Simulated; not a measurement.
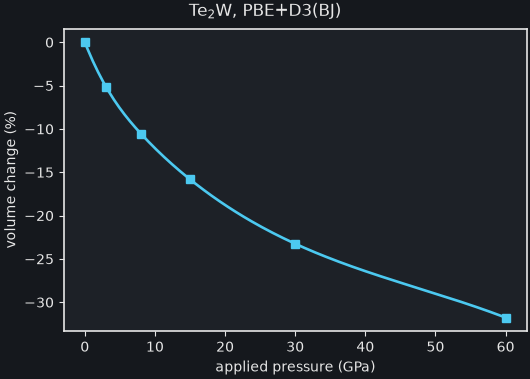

The picture above shows the volume change against applied pressure for Te₂W, space group P6_3/mmc (No. 194).

The given structure:
```
CELL_PARAMETERS angstrom
3.50004 0.00000 0.00000
-1.75002 3.03113 0.00000
0.00000 0.00000 13.74427
ATOMIC_POSITIONS crystal
Te 0.33333 0.66667 0.38282
Te 0.66667 0.33333 0.61718
Te 0.66667 0.33333 0.88282
Te 0.33333 0.66667 0.11718
W 0.33333 0.66667 0.75000
W 0.66667 0.33333 0.25000
```

Computed with an electronic-structure code: volume, enthalpy and cell of a crystal along a series of hydrostatic pressures at zero temperature, keeping its symmetry; changes are against the given cell; the k mesh follows the cell and the gap; plane waves with PAW datasets, Γ-centred k mesh; energies extrapolated to zero smearing. Level: PBE with D3(BJ), no spin polarisation.

| setting | value |
| --- | --- |
| wave cutoff | 420 eV |
| occupations | Gaussian |
| k mesh at zero pressure | 12×12×2 |
| smearing width at zero pressure | 0.02 eV |

From this curve and the settings, what does the calculation give for the change of a, change of c and enthalpy change at the same points?

The change of a falls from 0.00 % at applied pressure 0 GPa to −12.43 % at 60 GPa. The change of c falls from 0.00 % at applied pressure 0 GPa to −11.03 % at 60 GPa. The enthalpy change rises from 0.00 eV/atom at applied pressure 0 GPa to 7.16 eV/atom at 60 GPa.

```
applied pressure (GPa)  change of a (%)  change of c (%)  enthalpy change (eV/atom)
                     0             0.00             0.00                       0.00
                     3            -1.32            -2.56                       0.44
                     8            -3.09            -4.76                       1.14
                    15            -5.09            -6.55                       2.06
                    30            -8.19            -8.95                       3.88
                    60           -12.43           -11.03                       7.16
```

Caveats: a crossing between the sampled k points may be missed; the gap is small or closes, and spin-orbit coupling could change it; narrow smearing for a metal; structure snapped to symmetry.

Time and hardware: 6 timed runs behind this (inputs of 6 atoms) took 12 s to 1.7 min of wall time each (median 75 s), on one thread of Intel Xeon 6975P-C (Granite Rapids) or Intel Xeon Platinum 8488C (Sapphire Rapids). Of these: PBE+D3(BJ) cell relaxation, 12 s. Launch command: `dft run input.yaml --threads 1 --pin off --max-ram 2560MiB --backend cpu --events-out ev --progress --plain --runs-dir out`. The hosts were shared, so the times are rough. The program was a development build.
